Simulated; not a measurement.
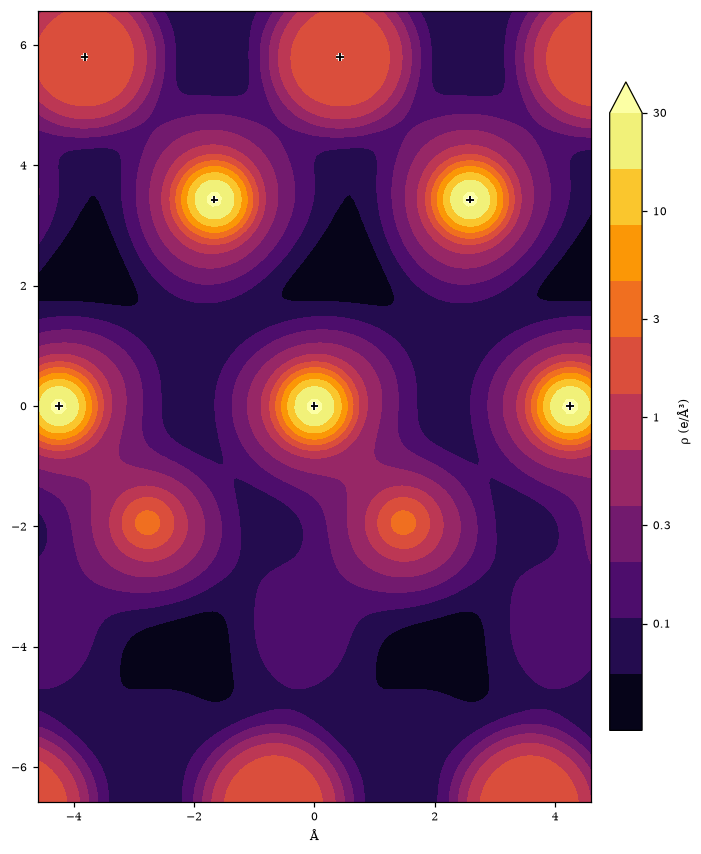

The valence charge density (pseudo) on a plane through atoms (crosses mark nuclei in the plane).

All numbers below come from DFT r2SCAN, scalar-relativistic, plane waves, PAW.

Candidates:
A. TiP, a = 3.92 Å, b = 3.92 Å, c = 5.54 Å, α = 90.00°, β = 90.00°, γ = 90.00°. Space group Imm2; started from the zincblende prototype, which need not be the ambient phase; changed on purpose from its base cell (atom 1 (Ti) moved 0.12 A along y); not relaxed (largest force 1.2 eV/Å); computed without spin polarisation.
B. LaAs₂, a = 4.25 Å, b = 6.97 Å, c = 10.77 Å, α = 90.00°, β = 106.94°, γ = 90.00°. Space group P2₁/c; a structure from a database of computed crystals, not necessarily the ambient phase; started from the LaAs2 prototype, which need not be the ambient phase.

### Which system is this?

Candidate B: LaAs₂ on the (011̄) plane of the conventional cell, which holds As and La. La–As (3.16 Å): the density is about 0.19 e/Å³ at the midpoint. La–As (3.20 Å): ρ at the midpoint is about 0.19 e/Å³.

Run times: of two timed runs behind this (r2SCAN single point; inputs of 2 to 12 atoms), the shorter took 16 s of wall time and the longer 68 s, on 2 to 4 threads of Arm Neoverse V1 or Arm Neoverse V2. The hosts were shared, and the program was a development build.
